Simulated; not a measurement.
**ReW7Se16 (cell charge +1, with a compensating background) (cell with a defect): density, localisation and related maps**

Input

```
crystal:
  lattice:
    - [6.5580811082, -1.0e-10, 0.0]
    - [-3.2790405542, -5.6794648398, 0.0]
    - [0.0, 0.0, -12.7928245273]
  atoms:
    - { symbol: Re, position: [0.1655930922, 0.3294586809, 0.7510465249], spin: 2.0 }
    - { symbol: W, position: [0.668972076, 0.3372261535, 0.7500278906] }
    - { symbol: W, position: [0.1616461748, 0.8300602076, 0.7500185992] }
    - { symbol: W, position: [0.6691173719, 0.8300842234, 0.7500224587] }
    - { symbol: W, position: [0.832916905, 0.1656118591, 0.2500560452] }
    - { symbol: W, position: [0.333403202, 0.1655531815, 0.250068481] }
    - { symbol: W, position: [0.8332877186, 0.6658374105, 0.2500379879] }
    - { symbol: W, position: [0.3333823215, 0.6661416302, 0.2500559021] }
    - { symbol: Se, position: [0.8336014374, 0.1659083787, 0.6175513093] }
    - { symbol: Se, position: [0.3290758741, 0.1627023301, 0.6187396329] }
    - { symbol: Se, position: [0.8331235456, 0.6656639299, 0.6165182831] }
    - { symbol: Se, position: [0.3341515804, 0.6664608815, 0.6175454034] }
    - { symbol: Se, position: [0.1666085657, 0.3324261589, 0.1184718006] }
    - { symbol: Se, position: [0.6664965791, 0.3322854676, 0.1181299868] }
    - { symbol: Se, position: [0.1667800458, 0.8325779651, 0.1181012951] }
    - { symbol: Se, position: [0.666481206, 0.8325626811, 0.1181168878] }
    - { symbol: Se, position: [0.8313974414, 0.1624842521, 0.882563947] }
    - { symbol: Se, position: [0.3358063077, 0.1678469563, 0.8818658313] }
    - { symbol: Se, position: [0.8331979564, 0.6656770141, 0.8835215397] }
    - { symbol: Se, position: [0.3354856566, 0.6646289843, 0.8810624452] }
    - { symbol: Se, position: [0.1665944166, 0.3324472741, 0.3816543322] }
    - { symbol: Se, position: [0.6665251366, 0.3323173678, 0.3819835394] }
    - { symbol: Se, position: [0.1667261202, 0.8325295943, 0.3820089908] }
    - { symbol: Se, position: [0.6664925092, 0.8325575449, 0.3819704905] }
  host:
    lattice:
      - [3.2790405541, 0.0, 0.0]
      - [-1.639520277, 2.8397324199, 0.0]
      - [0.0, 0.0, 12.7928245273]
    atoms:
      - { symbol: W, position: [0.6666666667, 0.3333333333, 0.2500158825] }
      - { symbol: W, position: [0.3333333333, 0.6666666667, 0.7499841175] }
      - { symbol: Se, position: [0.3333333333, 0.6666666667, 0.3816757888] }
      - { symbol: Se, position: [0.6666666667, 0.3333333333, 0.8816435852] }
      - { symbol: Se, position: [0.3333333333, 0.6666666667, 0.1183564148] }
      - { symbol: Se, position: [0.6666666667, 0.3333333333, 0.6183242112] }
total_charge: 1
basis:
  ecutwfc: 420
  xc_grid: 2
kpoints:
  mp_grid: { grid: [3, 3, 2], shift: [0.0, 0.0, 0.5] }
hamiltonian:
  xc: pbe
  dispersion: d3bj
scf:
  occupations: { method: gaussian, width: 0.01 }
output:
  forces: true
  stress: false
  eigenvalues: true
  populations: true
  charged_corrections:
    defect_position: [0.16666667, 0.33333333, 0.74998412]
    epsilon: [[15.759, 0.0, 0.0], [0.0, 15.759, 0.0], [0.0, 0.0, 8.2223]]
  write_density: true
  write_potential: true
  elf: true
  volumetric_format: npy
magnetization:
  spin_polarized: true
relax:
  adjacent_minimum: "off"
  f_tol: 0.025
  max_steps: 45
```

Command:

```sh
dft run input.yaml --threads 4 --pin off --max-ram 10240MiB --backend cpu --events-out ev --progress --plain --runs-dir out
```

The fields are those of the run's last geometry, not of the input's.

The program warned that a starting moment wasn't kept; spin-polarised, but the moments vanished.

The calculation used an electronic-structure code, DFT PBE+D3(BJ), scalar-relativistic, plane waves, PAW.

The density is the valence pseudo-density of a PAW calculation; it isn't the true density close to the nuclei.

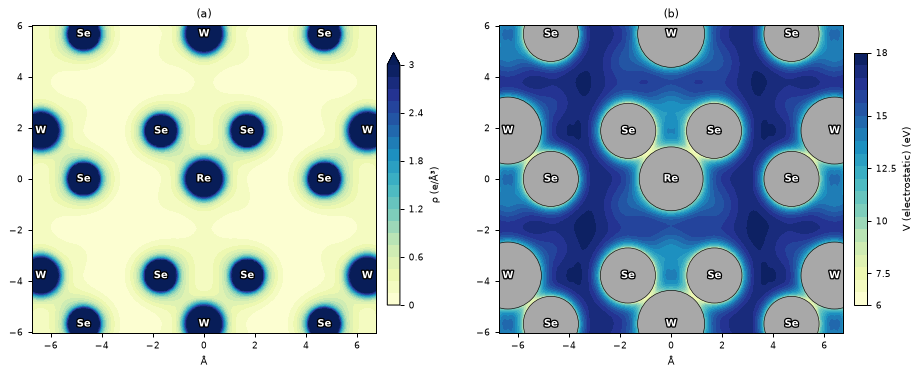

Figure 1. (a) valence charge density (pseudo); (b) electrostatic potential energy of an electron on the (110) plane of the calculation cell. Grey discs cover the atomic cores in the potential map.

Question: Describe what can be read from this map.

Answer:
- The plane passes through Re, W and Se nuclei.
- Re–Se (2.52 Å): ρ at the midpoint is about 0.57 e/Å³.
- W–Se (2.54 Å): ρ is about 0.55 e/Å³ halfway.
- Between the atoms the lowest density in this plane is 0.02 e/Å³.
- Outside the cores the potential energy rises away from the atoms and is highest about 2.3 Å from the nearest atoms; its zero is arbitrary.

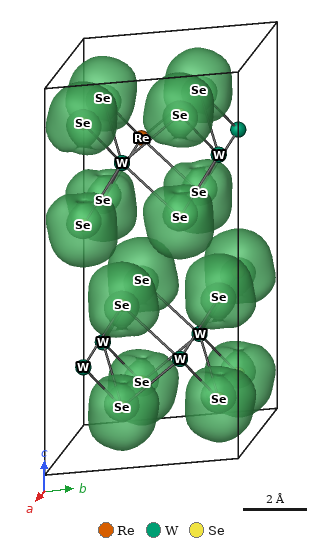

Figure 2. Isosurface of the ELF at 0.65 (green), seen slightly off an axis. Core shells and regions of very low density are left out. Sticks mark near contacts.

Question: Describe the localisation domains.

Answer: At this value the surface marks out 16 regions wrapped around Se (the valence shell of each), counted in one cell of 24 atoms. Any copies at cell faces, edges or corners count once. Profiles from the grid: Re–Se (2.52 Å): the ELF is about 0.55 at the midpoint. W–Se (2.53 Å): the ELF is about 0.55 at the midpoint.

Question: Does the calculation give a band gap?

Answer: It is gapped, with a Kohn–Sham gap of 0.53 eV on the k-point mesh, an upper bound to the gap of this method.

Run time: the PBE+D3(BJ) relaxation behind this (24 atoms in its input) took 2.8 min (wall time) on 4 threads of Intel Xeon 6975P-C (Granite Rapids), with a peak memory of 3.1 GiB. The machine was shared with other jobs. The program was a development build.
